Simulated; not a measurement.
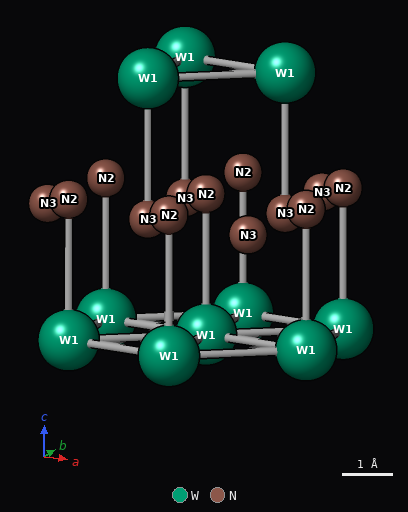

This is the input geometry for a relaxation of solid WN2 (set up in R-3m) (coarse preliminary run). The picture is a ball-and-stick view of the atoms within 4.2 Å of the atom that moves most (axes of the conventional cell (3 times the calculation's cell)), seen slightly off an axis. Lengths and directions refer to the drawn axes.

Computed with DFT r2SCAN, scalar-relativistic, plane waves, PAW.

Input file:
```yaml
crystal:
  lattice:
    - [1.4449992602, 0.8342707119, 5.46667]
    - [-1.4449992602, 0.8342707119, 5.46667]
    - [0.0, -1.6685414237, 5.46667]
  atoms:
    - { symbol: W, position: [0.0, 0.0, 0.0] }
    - { symbol: "N", position: [0.177, 0.177, 0.177] }
    - { symbol: "N", position: [0.823, 0.823, 0.823] }
basis:
  ecutwfc: 500
kpoints:
  mp_grid: { grid: [9, 9, 9] }
hamiltonian:
  xc: r2scan
scf:
  occupations: { method: gaussian, width: 0.1 }
output:
  forces: true
  stress: true
  eigenvalues: true
relax:
  adjacent_minimum: "off"
  f_tol: 0.05
  max_steps: 80
  cell: { stress_tol: 0.5 }
```

Predict the outcome.

The largest moves relative to the cell, 1.31 Å, are those of N2 and N3. N2 goes along +c. W stays in place. The volume changes by −1.2 %, with a = b 2.890 → 3.009 Å (+4.1 %), c 16.400 → 14.958 Å (−8.8 %). Near-neighbour distances that change, for instance: N2–N3 1.703 → 3.410 Å, W1–N2 2.903 → 3.960 Å, W1–N2 (another image) 3.059 → 2.017 Å, W1–W1 2.890 → 3.009 Å. New bonds form: W1–N2 (3.06 → 2.02 Å), W1–N3 (3.06 → 2.02 Å). The space group stays R-3m (No. 166). After 13 accepted moves (14 points after the start) the energy has fallen by 2961 meV per atom. Largest force component: 0.49 eV/Å at the start, 0.00025 eV/Å at the end. The pressure goes from −22.65 to 0.05 GPa. At 1 point the geometry stayed and the basis and grid were re-selected for the new cell (energy shift of less than 0.05 meV per atom at most each time). The run took roughly 4 core-minutes on a shared host.

Step by step:

```tsv
step	E − E(0), meV/atom	largest force component, eV/Å	pressure, GPa	volume, Å³/atom	note
0	0.00	0.4864	-22.65	13.180	
1	-203.64	1.4760	-10.21	11.671	
2	-347.59	1.6466	12.16	10.134	
3	-449.52	2.2721	8.81	9.784	
4	-874.58	3.0986	4.28	9.520	
5	-1429.08	4.5779	7.77	9.498	
6	-1982.05	4.7112	35.05	9.126	
7	-2585.62	2.4808	31.14	9.606	
8	-2865.16	0.7160	16.19	10.715	
9	-2936.65	0.7029	-4.60	11.917	
10	-2958.11	0.0580	1.71	12.369	
11	-2960.34	0.0865	0.01	12.652	
12	-2961.22	0.0360	0.22	12.931	
13	-2961.30	0.0007	0.04	13.028	
14	-2961.33	0.0003	0.05	13.028	same geometry, new basis
```

The end point in the same view:

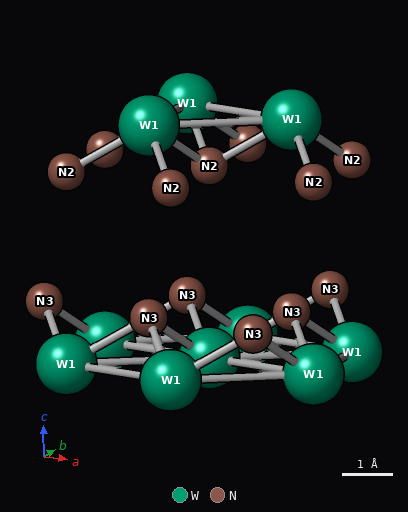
